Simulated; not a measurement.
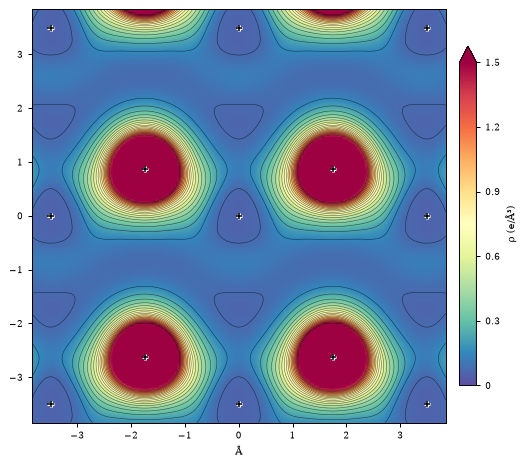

The valence charge density (pseudo) on a plane through atoms (crosses mark nuclei in the plane).

Theory: DFT PBE, scalar-relativistic, plane waves, PAW.

Candidates:
A. AlN, a = 3.49 Å, b = 3.49 Å, c = 3.49 Å, α = 90.00°, β = 90.00°, γ = 90.00°. Space group I-4m2; a cell that goes back to a database of computed crystals (as listed there, or changed since), not necessarily the ambient phase; computed pressure about −10 GPa in this cell.
B. PtSe₂, a = 3.75 Å, b = 3.75 Å, c = 6.50 Å, α = 90.00°, β = 90.00°, γ = 120.00°. Space group P-3m1; a cell that goes back to a database of computed crystals (as listed there, or changed since), not necessarily the ambient phase.
C. C, a = 2.47 Å, b = 2.47 Å, c = 25.73 Å, α = 90.00°, β = 90.00°, γ = 120.00°. Space group R-3m; a cell that goes back to a database of computed crystals (as listed there, or changed since), not necessarily the ambient phase.

**Which candidate gave the map?**

Candidate A: AlN on the (010) plane of the conventional cell, which holds Al and N. Al–N (1.95 Å): ρ is about 0.61 e/Å³ halfway.

Wall time of the runs: PBE single point (2 atoms), 2.4 s; PBE cell relaxation (2 runs, 3 to 4 atoms), 39 s to 5.5 min each. They ran on one thread of various AMD EPYC, Arm Neoverse and Intel Xeon processors. The times give a sense of scale, and aren't a controlled comparison. The hosts were shared, and the program was a development build.
